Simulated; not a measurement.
**Ge5H3: geometry relaxation (part 3 of 4)**

The same run, continued: Ge5H3 (slab, 8 atoms in the cell); DFT r2SCAN, scalar-relativistic, plane waves, PAW, spin-polarised; cutoff 500 eV, 7×7×1 k-mesh, Gaussian smearing of 0.05 eV, collinear spins. The structure derives from an entry of the Crystallography Open Database. The input holds or restrains some coordinates.

Geometry of the input (Å; fractional positions):
```
4.0128  0.0000  0.0000
0.0000  4.0128  0.0000
0.0000  0.0000  25.5873
H  0.5000  0.8215  0.3322
H  0.5000  0.1785  0.3322
Ge 0.5000  0.5000  0.3679
Ge 0.0000  0.5000  0.4233
Ge 0.0000  0.0000  0.4783
Ge 0.5000  0.0000  0.5337
Ge 0.5000  0.5000  0.5903
H  0.5000  0.5000  0.6497
```

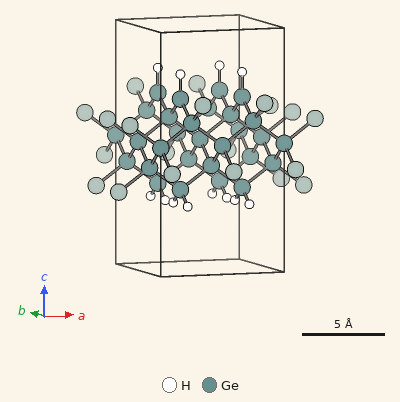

**Figure 1.** The geometry at step 3 of the log (ball-and-stick view of the 2 × 2 repeat of the cell, with the vacuum cut short, seen slightly off an axis; neighbours outside the cell are drawn fainter).

Output, continued:
```
SCF iter   1: F=—  HF=-21559.988996 eV  |F-HF|=—  |Δ(HF+E_count)|=         —  Δρ=5.03e-3 (↑3.51e-3 ↓5.03e-3)  dr2=7.51e-2  dr2_τ=2.67e-2  dr2_m=3.72e-2  M=0.143 μB ∫|m|=0.251 μB  β_m=1.20  ethr=9.96e-5  p=-0.005 e·Å  D=-2.07e-3 V/Å  ΔV_dip=0.05 eV  dr2_dipole=2.11e-3  V_vac-E_F(+/−)=4.23/4.18 eV  ⟨swp⟩=1.8  Hψ=5380  notcnv=0  defer=107
efield: sawtooth ramp at fractional position 0.9410 (handed on by an earlier solve), width 0.1000; the density the first Hamiltonian is built on has a dipole p = -0.005 e·Å; the dipole correction subtracts the counter field D = -2.07e-3 V/Å, which shifts the + side's vacuum level by +0.05 eV against the − side's; the planar-averaged density in the ramp window peaks in size at 2.7e-7 e/Å³
preconditioner: auto → LDOS  [metal: Δε(μ)=0.034 eV  Ē_g=22.780 eV  σ=0.050 eV  W_gap=0.35  n_scr=60 (ndim 8)  ℏωp=15.6 eV  f_vac=0.643  D(μ)=1.56/eV (n_scr^D=6)]
spin=Collinear: LDOS preconditioning applied to the charge; magnetization (m = ρ↑ − ρ↓) channel mixes plain (no charge-response kernel on spin).
SCF iter   2: F=—  HF=-21560.301276 eV  |F-HF|=—  |Δ(HF+E_count)|=   3.12e-1  Δρ=2.48e-3 (↑2.00e-3 ↓2.48e-3)  dr2=3.96e-2  dr2_τ=1.90e-4  dr2_m=6.50e-4  M=0.138 μB ∫|m|=0.179 μB  β_m=1.20  ethr=9.96e-5  p=-0.002 e·Å  D=-8.79e-4 V/Å  ΔV_dip=0.02 eV  dr2_dipole=5.00e-4  V_vac-E_F(+/−)=4.29/4.27 eV  ⟨swp⟩=4.1  Hψ=2836  notcnv=0  defer=114  κ⁻¹=1.0e0(r=1)
SCF iter   3: F=—  HF=-21560.307873 eV  |F-HF|=—  |Δ(HF+E_count)|=   6.60e-3  Δρ=1.44e-3 (↑1.36e-3 ↓1.44e-3)  dr2=1.49e-2  dr2_τ=7.54e-5  dr2_m=3.99e-5  M=0.133 μB ∫|m|=0.154 μB  β_m=1.20  ethr=5.43e-5  p=-0.000 e·Å  D=-4.77e-6 V/Å  ΔV_dip=0.00 eV  dr2_dipole=1.11e-4  V_vac-E_F(+/−)=4.28/4.28 eV  ⟨swp⟩=2.1  Hψ=1895  notcnv=0  defer=108  κ⁻¹=9.0e-2(r=2)
SCF iter   4: F=—  HF=-21560.310344 eV  |F-HF|=—  |Δ(HF+E_count)|=   2.47e-3  Δρ=2.98e-4 (↑2.98e-4 ↓2.38e-4)  dr2=5.87e-4  dr2_τ=5.19e-6  dr2_m=5.27e-5  M=0.124 μB ∫|m|=0.142 μB  β_m=1.20  ethr=2.04e-5  p=0.000 e·Å  D=1.48e-4 V/Å  ΔV_dip=-0.00 eV  dr2_dipole=1.95e-10  V_vac-E_F(+/−)=4.29/4.29 eV  ⟨swp⟩=2.1  Hψ=1814  notcnv=0  defer=108  κ⁻¹=6.7e-3(r=3)
SCF iter   5: F=—  HF=-21560.311015 eV  |F-HF|=—  |Δ(HF+E_count)|=   6.71e-4  Δρ=1.28e-4 (↑1.28e-4 ↓1.18e-4)  dr2=2.26e-4  dr2_τ=1.04e-6  dr2_m=4.88e-6  M=0.120 μB ∫|m|=0.135 μB  β_m=1.20  ethr=8.04e-7  p=-0.001 e·Å  D=-5.71e-4 V/Å  ΔV_dip=0.01 eV  dr2_dipole=1.89e-7  V_vac-E_F(+/−)=4.31/4.30 eV  ⟨swp⟩=2.1  Hψ=1822  notcnv=0  defer=108  κ⁻¹=1.4e-3(r=4)
SCF iter   6: F=—  HF=-21560.311294 eV  |F-HF|=—  |Δ(HF+E_count)|=   2.79e-4  Δρ=5.87e-5 (↑5.87e-5 ↓5.59e-5)  dr2=5.36e-5  dr2_τ=2.48e-7  dr2_m=3.40e-6  M=0.111 μB ∫|m|=0.127 μB  β_m=1.20  ethr=3.09e-7  p=-0.004 e·Å  D=-1.55e-3 V/Å  ΔV_dip=0.04 eV  dr2_dipole=7.33e-8  V_vac-E_F(+/−)=4.34/4.30 eV  ⟨swp⟩=2.1  Hψ=1813  notcnv=0  defer=108  κ⁻¹=2.8e-4(r=5)
SCF iter   7: F=—  HF=-21560.311442 eV  |F-HF|=—  |Δ(HF+E_count)|=   1.48e-4  Δρ=5.54e-5 (↑4.43e-5 ↓5.54e-5)  dr2=2.39e-5  dr2_τ=9.54e-8  dr2_m=5.77e-6  M=0.097 μB ∫|m|=0.112 μB  β_m=1.20  ethr=7.34e-8  p=-0.005 e·Å  D=-2.09e-3 V/Å  ΔV_dip=0.05 eV  dr2_dipole=9.08e-7  V_vac-E_F(+/−)=4.35/4.30 eV  ⟨swp⟩=19.8  Hψ=14175  notcnv=0  κ⁻¹=7.7e-5(r=6)
SCF iter   8: F=—  HF=-21560.311508 eV  |F-HF|=—  |Δ(HF+E_count)|=   6.62e-5  Δρ=6.50e-5 (↑4.91e-5 ↓6.50e-5)  dr2=3.36e-5  dr2_τ=1.10e-7  dr2_m=9.20e-6  M=0.088 μB ∫|m|=0.103 μB  β_m=1.20  ethr=3.28e-8  p=-0.005 e·Å  D=-2.13e-3 V/Å  ΔV_dip=0.05 eV  dr2_dipole=3.19e-6  V_vac-E_F(+/−)=4.36/4.30 eV  ⟨swp⟩=16.1  Hψ=11898  notcnv=0  κ⁻¹=2.9e-1(r=6)
SCF iter   9: F=—  HF=-21560.312159 eV  |F-HF|=—  |Δ(HF+E_count)|=   6.51e-4  Δρ=1.23e-4 (↑8.45e-5 ↓1.23e-4)  dr2=1.97e-4  dr2_τ=2.75e-6  dr2_m=3.58e-5  M=0.034 μB ∫|m|=0.045 μB  β_m=0.93  ethr=3.28e-8  p=-0.005 e·Å  D=-2.38e-3 V/Å  ΔV_dip=0.06 eV  dr2_dipole=3.80e-5  V_vac-E_F(+/−)=4.36/4.30 eV  ⟨swp⟩=18.5  Hψ=15338  notcnv=0
Mixer restart at iter 9: flushing history
SCF iter  10: F=—  HF=-21560.312359 eV  |F-HF|=—  |Δ(HF+E_count)|=   2.00e-4  Δρ=9.34e-5 (↑5.57e-5 ↓9.34e-5)  dr2=1.46e-4  dr2_τ=1.25e-7  dr2_m=1.74e-5  M=0.024 μB ∫|m|=0.032 μB  β_m=0.83  ethr=3.28e-8  p=-0.006 e·Å  D=-2.50e-3 V/Å  ΔV_dip=0.06 eV  dr2_dipole=2.69e-5  V_vac-E_F(+/−)=4.35/4.29 eV  ⟨swp⟩=3.0  Hψ=2720  notcnv=0  defer=12  κ⁻¹=1.0e0(r=1)
SCF iter  11: F=—  HF=-21560.312538 eV  |F-HF|=—  |Δ(HF+E_count)|=   1.79e-4  Δρ=2.70e-5 (↑2.70e-5 ↓2.58e-5)  dr2=9.60e-6  dr2_τ=1.39e-7  dr2_m=1.58e-6  M=-0.002 μB ∫|m|=0.003 μB  β_m=0.30  ethr=3.28e-8  p=-0.007 e·Å  D=-2.85e-3 V/Å  ΔV_dip=0.07 eV  dr2_dipole=1.21e-8  V_vac-E_F(+/−)=4.34/4.27 eV  ⟨swp⟩=3.4  Hψ=2952  notcnv=0  defer=12  κ⁻¹=2.9e-2(r=2)
SCF iter  12: F=—  HF=-21560.312554 eV  |F-HF|=—  |Δ(HF+E_count)|=   1.56e-5  Δρ=1.62e-5 (↑1.62e-5 ↓1.34e-5)  dr2=6.49e-6  dr2_τ=9.56e-9  dr2_m=3.33e-7  M=-0.000 μB ∫|m|=0.002 μB  β_m=1.01  ethr=1.31e-8  p=-0.006 e·Å  D=-2.78e-3 V/Å  ΔV_dip=0.07 eV  dr2_dipole=4.77e-7  V_vac-E_F(+/−)=4.34/4.27 eV  ⟨swp⟩=16.8  Hψ=11830  notcnv=0  κ⁻¹=8.3e-3(r=3)
SCF iter  13: F=—  HF=-21560.312553 eV  |F-HF|=—  |Δ(HF+E_count)|=   2.61e-7  Δρ=1.06e-5 (↑1.06e-5 ↓8.52e-6)  dr2=4.80e-7  dr2_τ=2.56e-9  dr2_m=2.69e-7  M=-0.004 μB ∫|m|=0.005 μB  β_m=1.20  ethr=8.90e-9  p=-0.006 e·Å  D=-2.80e-3 V/Å  ΔV_dip=0.07 eV  dr2_dipole=1.30e-8  V_vac-E_F(+/−)=4.34/4.27 eV  ⟨swp⟩=15.7  Hψ=11691  notcnv=0  κ⁻¹=2.7e-3(r=4)
SCF iter  14: F=-21560.312557 eV  HF=-21560.312557 eV  |F-HF|=2.56e-7  |Δ(HF+E_count)|=   3.87e-6  Δρ=4.68e-6 (↑4.68e-6 ↓3.63e-6)  dr2=2.34e-7  dr2_τ=7.26e-10  dr2_m=4.52e-8  M=-0.002 μB ∫|m|=0.002 μB  ethr=6.57e-10  p=-0.006 e·Å  D=-2.78e-3 V/Å  ΔV_dip=0.07 eV  dr2_dipole=2.35e-8  V_vac-E_F(+/−)=4.34/4.27 eV  ⟨swp⟩=13.1  Hψ=11414  notcnv=0
at 1 of the mixer's solves, the last at iteration 8, it left a direction of its history that read negative out of its fit and stepped the other way along it
WARN: the starting moments were not kept: the SCF closed with an absolute magnetisation of 2.1e-3 μB, where they sum to 1 μB in size (1 site). That is at most 0.1 of that sum. Measured as dr2_m measures the in/out step, that magnetisation stands 3.2e-7 eV from none, at or under the dr2_threshold of 9.6e-5 eV: it is no larger than a step whose dr2_m would equal this threshold. The system may hold no moment; this SCF shows only that its start led to no more than that. This SCF took its magnetisation from the state that an earlier stage of the run handed on, and the starting moments (crystal.atoms[].spin, magnetization.per_species, magnetization.initial_magnetization, or on a non-collinear deck that types none of these the spinor_matrix: blocks that start its atoms; where the total moment is fixed, keep their sum and leave initial_magnetization as it is) reach it only through that state. Under a hybrid functional, moments that its semilocal warm-up loses can be held through it (magnetization.spin_locking: {lock_spins: true, release_at_the_exchange_loop: true}, refused in a deck that types no crystal.atoms[].spin or magnetization.per_species, and beside md: or magnetic_configurations:, beside output.atomic_orbital_hamiltonian at one k-point under exchange of full range, and beside output.current_voltage). To try another start, change the starting moments or, where the run itself opened from a saved state (the deck's checkpoint.read, a session's seed or a resume), run it without that state.
SCF 2 converged in 14 iterations: F = -21560.312557 eV  dr2 = 2.34e-7
[... from here on the iterations of each SCF are left out, up to the last one ...]
relax step   2: F+E_penalty+E_count = -21560.31255747 eV  Δ(F+E_penalty+E_count) = -8.509e-2 eV  max|allowed force component| = 3.264e-1 eV/Å  Δτ_max = 0.1719 Å  (14 SCF iters, dr2 threshold 9.58e-5 eV, accepted)
efield: sawtooth ramp at fractional position 0.9410 (handed on by an earlier solve), width 0.1000; the density the first Hamiltonian is built on has a dipole p = -0.006 e·Å; the dipole correction subtracts the counter field D = -2.78e-3 V/Å, which shifts the + side's vacuum level by +0.07 eV against the − side's; the planar-averaged density in the ramp window peaks in size at 3.4e-7 e/Å³
preconditioner: auto → Resta (q_TF=auto, 2.045 Å⁻¹)  ε∞=1.5  [insulator: Δε(μ)=0.102 eV  Ē_g=22.723 eV  σ=0.050 eV  W_gap=0.80  n_scr=60 (ndim 8)  ℏωp=15.6 eV  f_vac=0.641  D(μ)=1.25/eV (n_scr^D=6)  ε∞_Penn≈1.5  vacuum switching on, ρ_ref=3.7e-2 e/Å³]
spin=Collinear: Resta preconditioning applied to the charge; magnetization (m = ρ↑ − ρ↓) channel mixes plain (no charge-response kernel on spin).
the starting moments were not kept: the SCF closed with an absolute magnetisation of 2.1e-3 μB, where they sum to 1 μB in size (1 site). That is at most 0.1 of that sum. Measured as dr2_m measures the in/out step, that magnetisation stands 3.6e-7 eV from none, at or under the dr2_threshold of 6.7e-6 eV: it is no larger than a step whose dr2_m would equal this threshold.
SCF 3 converged in 11 iterations: F = -21560.320343 eV  dr2 = 2.56e-10
relax step   3: F+E_penalty+E_count = -21560.32034336 eV  Δ(F+E_penalty+E_count) = -7.786e-3 eV  max|allowed force component| = 1.737e-2 eV/Å  Δτ_max = 0.0445 Å  (11 SCF iters, dr2 threshold 6.66e-6 eV, accepted)
efield: sawtooth ramp at fractional position 0.9410 (handed on by an earlier solve), width 0.1000; the density the first Hamiltonian is built on has a dipole p = -0.007 e·Å; the dipole correction subtracts the counter field D = -3.11e-3 V/Å, which shifts the + side's vacuum level by +0.08 eV against the − side's; the planar-averaged density in the ramp window peaks in size at 2.6e-7 e/Å³
preconditioner: auto → Resta (q_TF=auto, 2.045 Å⁻¹)  ε∞=1.5  [insulator: Δε(μ)=0.109 eV  Ē_g=22.735 eV  σ=0.050 eV  W_gap=0.83  n_scr=60 (ndim 8)  ℏωp=15.6 eV  f_vac=0.641  D(μ)=1.27/eV (n_scr^D=6)  ε∞_Penn≈1.5  vacuum switching on, ρ_ref=3.7e-2 e/Å³]
spin=Collinear: Resta preconditioning applied to the charge; magnetization (m = ρ↑ − ρ↓) channel mixes plain (no charge-response kernel on spin).
the starting moments were not kept: the SCF closed with an absolute magnetisation of 1.4e-4 μB, where they sum to 1 μB in size (1 site). That is at most 0.1 of that sum. Measured as dr2_m measures the in/out step, that magnetisation stands 1.5e-9 eV from none, at or under the dr2_threshold of 1.0e-7 eV: it is no larger than a step whose dr2_m would equal this threshold.
SCF 4 converged in 5 iterations: F = -21560.320344 eV  dr2 = 3.23e-11
relax step   4: F+E_penalty+E_count = -21560.32034351 eV  Δ(F+E_penalty+E_count) = -1.408e-7 eV  max|allowed force component| = 1.738e-2 eV/Å  Δτ_max = 0.0000 Å  (5 SCF iters, accepted)
iter 1 solved again at ethr=1.00e-12 eV; its pass at ethr=3.10e-3 eV (dr2=3.17e-11 eV) is discarded
```

The r2SCAN relaxation behind this (8 atoms in its input) needed 4.3 min of wall time on 2 threads of Intel Xeon Platinum 8488C (Sapphire Rapids), with a peak memory of 1.7 GiB. Command: `dft run input.yaml --threads 2 --pin off --max-ram 5120MiB --backend cpu --events-out ev --progress --plain --runs-dir out`. The host was shared, and the program was a development build.
